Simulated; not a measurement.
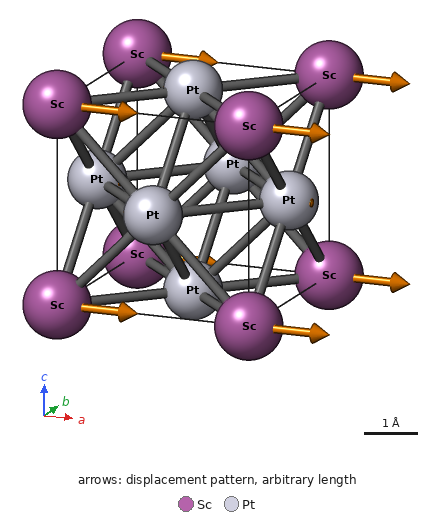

One vibrational mode of crystalline ScPt₃ at the zone centre. The orange arrows are the displacements of the atoms (eigenvector over the root of the mass), of arbitrary overall length and sign. A ball-and-stick model of the cell of the calculation, seen slightly off an axis.

Method: DFT PBEsol, scalar-relativistic, plane waves, PAW. Settings: plane-wave cutoff 420 eV; k-point mesh 10 × 10 × 10; occupations fermi dirac; smearing width 0.15 eV; no spin polarisation.

The frequencies depend somewhat on the k-mesh and the smearing.

Describe the mode and give its frequency.

This is the T₁u mode (triply degenerate; one member of the set is drawn) at 233 cm⁻¹, the highest optical level, infrared-active by symmetry. All motion is along a; the kinetic energy is shared as Sc 84 %, Pt 16 %. The crystal is a metal, so free carriers screen the infrared response.

Cost: a run of the PBEsol phonon calculation behind this took 3.9 min on one thread of Arm Neoverse V1, with a peak memory of 1.7 GiB. The host was shared with other jobs. The program was a development build.
